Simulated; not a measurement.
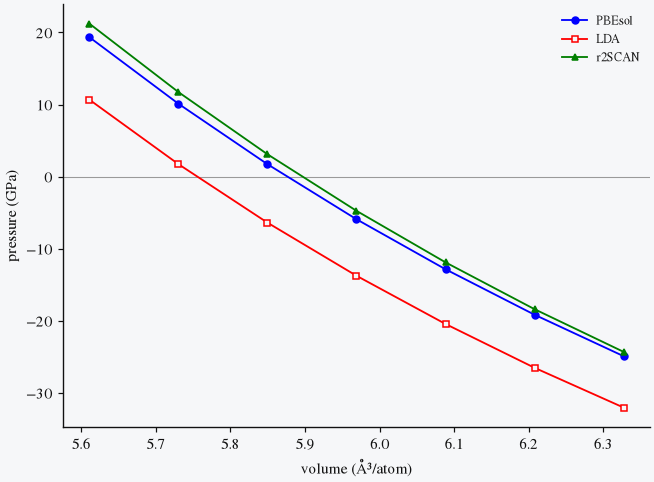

The plot gives the computed pressure against volume, with one curve for each functional, for BN (space group P6_3mc).

Computed with an electronic-structure code: plane-wave DFT, no spin polarisation; energies at scaled volumes of the given cell, shape and fractions fixed, counted from the fit's minimum, third-order Birch-Murnaghan fit. All runs: no spin polarisation.

k mesh 12×12×6; occupations Fermi–Dirac; smearing width 0.05 eV; potentials built-in PAW.

Settings that differ: PBEsol: density cutoff 1680 eV, wave cutoff 420 eV; LDA: density cutoff 1680 eV, wave cutoff 420 eV; r2SCAN: density cutoff 2000 eV, wave cutoff 500 eV.

Q: Order the curves by fitted equilibrium volume, smallest first.

A: LDA 5.755, PBEsol 5.876, r2SCAN 5.896 Å³/atom.

Q: Order the curves by fitted bulk modulus, smallest first.

A: PBEsol 385.6, r2SCAN 391.8, LDA 402.0 GPa.

Keep in mind: shape and atomic fractions are frozen while scaling, which makes layered, chain and framework solids too stiff.

Cost: 24 timed runs behind this (inputs of 4 atoms) took 0.41 to 9.9 s of wall time each (median 0.99 s), on 1 to 2 threads of AMD EPYC 9R45 (Zen 5) or Intel Xeon at 2.3 GHz. The hosts were shared, so the times are rough. The program was a development build.
